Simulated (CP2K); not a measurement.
System: CdO₂, space group P-3m1 (No. 164).

The given structure:
```cif
data_structure
_symmetry_space_group_name_H-M 'P 1'
_symmetry_Int_Tables_number 1
_cell_length_a 3.4762
_cell_length_b 3.4762
_cell_length_c 4.1481
_cell_angle_alpha 90.000
_cell_angle_beta 90.000
_cell_angle_gamma 120.000
_cell_volume 43.41
loop_
_atom_site_label
_atom_site_type_symbol
_atom_site_fract_x
_atom_site_fract_y
_atom_site_fract_z
_atom_site_occupancy
Cd1 Cd 0.00000 0.00000 0.00000 1
O1 O 0.33333 0.66667 0.24422 1
O2 O 0.66667 0.33333 0.75578 1
```

Calculation (CP2K 2026.2): DFT in Gaussian orbitals with a plane-wave density, no spin polarisation; energies at scaled volumes of the given cell, shape and fractions fixed, counted from the fit's minimum, third-order Birch-Murnaghan fit. Level: PBE.

- k mesh: 9×9×7
- occupations: Fermi–Dirac
- smearing width: 0.05 eV
- potentials: GTH PBE with UZH TZVP basis
- density cutoff: 8163 eV
- program settings: ngrids 5, basis sets Cd TZVP-MOLOPT-PBE-GTH-q12, basis sets O TZVP-MOLOPT-PBE-GTH-q6, cutoff ry 600 Ry, rel cutoff ry 60 Ry

Predict the energy against volume. The volume takes the values 13.60, 13.89, 14.18, 14.47, 14.76, 15.05, 15.34 Å³/atom.

A third-order Birch–Murnaghan fit gives V0 = 13.82 Å³/atom, B0 = 97.9 GPa and B′ = 5.2. The energy is 1.08 meV/atom at volume 13.60 Å³/atom and 41.08 meV/atom at 15.34 Å³/atom; the lowest computed point is at volume 13.89 Å³/atom (0.10 meV/atom).

| volume (Å³/atom) | energy (meV/atom) |
| --- | --- |
| 13.60 | 1.08 |
| 13.89 | 0.10 |
| 14.18 | 2.75 |
| 14.47 | 8.53 |
| 14.76 | 17.06 |
| 15.05 | 28.01 |
| 15.34 | 41.08 |

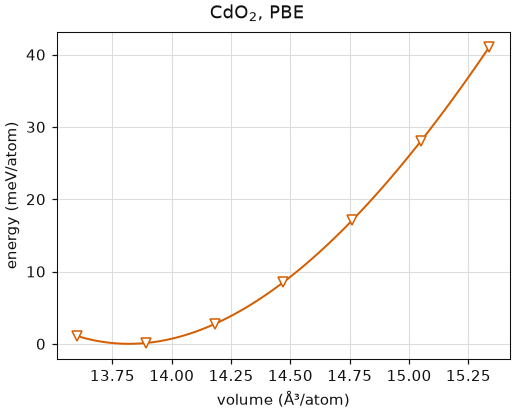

Caveats: the atomic fractions, and in a volume scan the shape, are frozen while scaling, which makes layered, chain and framework solids too stiff.

The PBE equation of state behind this (3 atoms in its input) needed 9.1 min on one thread of Arm Neoverse N1. The host was shared with other jobs.
